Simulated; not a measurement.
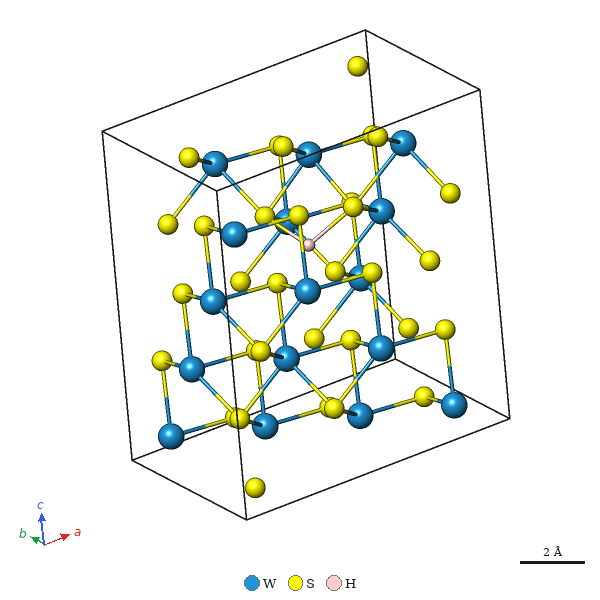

Structure drawing (ball-and-stick), viewed slightly off an axis. The edges of the supercell are marked. The host is WS2, in a cell of 48 sites, and the cell carries a charge of -1.

### Identify the point defect.

An interstitial hydrogen atom. It is bonded to two S in a bent arrangement at about 1.9 Å. Not all metal-metal contacts are counted.

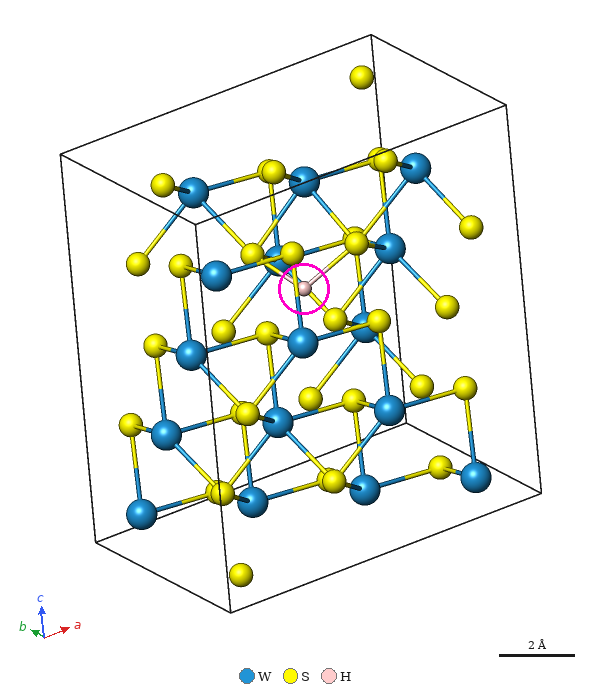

The same cell with a ring at the defect's site.

The atoms were relaxed in the host's cell with DFT PBE, scalar-relativistic, plane waves, PAW.

The PBE relaxation behind this (49 atoms in its input) took 28 s of wall time on 4 threads of Intel Xeon 6975P-C (Granite Rapids), with a peak memory of 1.2 GiB. The machine was shared with other jobs. The program was a development build.
